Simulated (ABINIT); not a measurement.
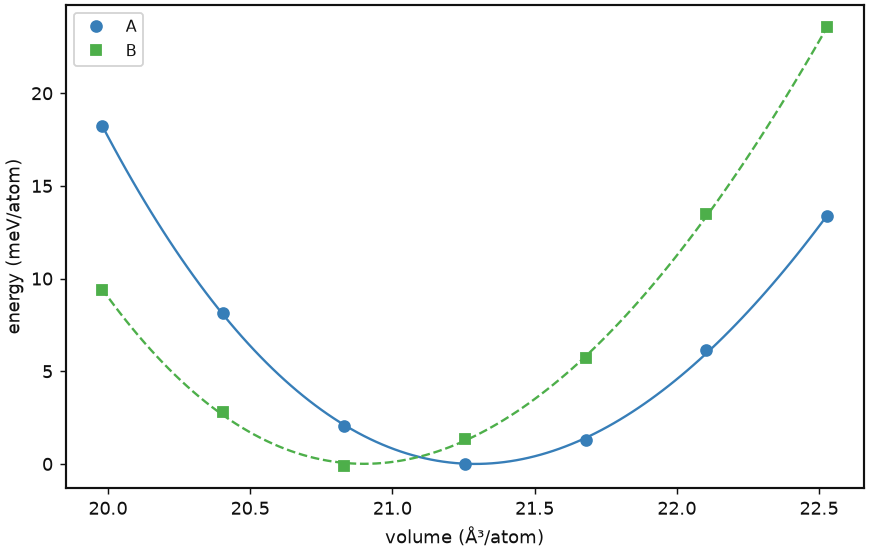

The figure compares two calculations of the energy against volume, each curve from its own zero. The first is for BeTe, space group F-43m (No. 216).

The cell holds 2 atoms.

How it was computed, with ABINIT 10.8.3: plane-wave DFT, no spin polarisation; energies at scaled volumes of the given cell, shape and fractions fixed, counted from the fit's minimum, third-order Birch-Murnaghan fit. Level: BP86 with D3(BJ).

- k mesh: 8×8×8
- occupations: Fermi–Dirac
- smearing width: 0.05 eV
- potentials: JTH PAW PBE v2.0
- wave cutoff: 408.2 eV
- program settings: ecut fine grid 816.342 eV

In the second, the level changes from BP86 with D3(BJ) to PBEsol with D3(BJ). The second calculation uses wave cutoff 517.0163 eV.

**Which of A and B is the second calculation, and what did the change do?**

A. The equilibrium volume rises from 20.90 to 21.29 Å³/atom (+1.9 %) and the bulk modulus falls from 68.5 to 65.4 GPa (−4.5 %).

For BP86 with D3(BJ), limits of the calculation: pressures at fixed basis lie under the slope of the energies; the cutoff is too low for a sound stress, which is left out.

For PBEsol with D3(BJ), limits of the calculation: pressures at fixed basis lie under the slope of the energies.

V0 and the bulk modulus come from third-order Birch–Murnaghan fits.

Wall times with 2 atoms in the input: BP86+D3(BJ) equation of state, 55 s on one thread of Arm Neoverse V1; PBEsol+D3(BJ) equation of state, 2.4 min on one thread of Arm Neoverse N1. The times give a sense of scale, and aren't a controlled comparison. The hosts were shared, so the times are rough.
